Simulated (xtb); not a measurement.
System: TlFe₂S₂, space group I4/mmm (No. 139).

Structure:
```xyz
5
Lattice="-1.8130 1.8130 7.2645 1.8130 -1.8130 7.2645 1.8130 1.8130 -7.2645" Properties=species:S:1:pos:R:3 pbc="T T T"
Tl    0.0000    0.0000    0.0000
Fe    1.8130    0.0000    3.6322
Fe    0.0000    1.8130    3.6322
S     0.0000    0.0000    5.1246
S     0.0000    0.0000    9.4043
```

How it was computed, with xtb 6.7.1: interatomic potential or force field; energies at scaled volumes of the given cell, shape and fractions fixed, counted from the fit's minimum, third-order Birch-Murnaghan fit. All runs: no spin-orbit coupling.

method GFN-FF; potentials GFN FF.

What does the calculation give for the energy against volume? The volume takes the values 17.96, 18.34, 18.72, 19.10, 19.48, 19.87, 20.25 Å³/atom.

A third-order Birch–Murnaghan fit gives V0 = 18.80 Å³/atom, B0 = 63.9 GPa and B′ = 5.5. The energy is 8.42 meV/atom at volume 17.96 Å³/atom and 18.80 meV/atom at 20.25 Å³/atom; the lowest computed point is at volume 18.72 Å³/atom (0.08 meV/atom), and no other minimum shows.

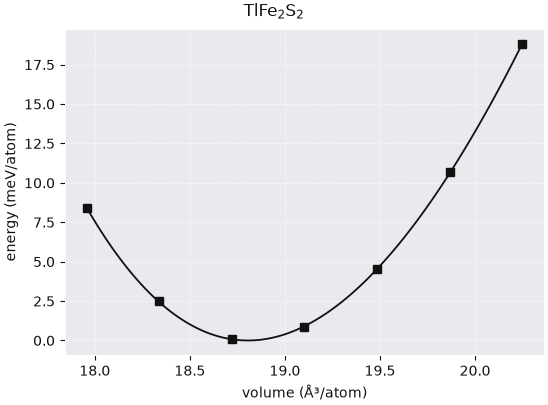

Keep in mind: periodic GFN-FF energy per atom depends on the supercell; run without spin, though Fe often carries a moment; shape and atomic fractions are frozen while scaling, which makes layered, chain and framework solids too stiff.

Time and hardware: a run of the xtb calculation behind this took 0.28 s on one thread of Intel Xeon 6975P-C (Granite Rapids). Command: `xtb POSCAR --gfnff --grad`. The host was shared with other jobs.
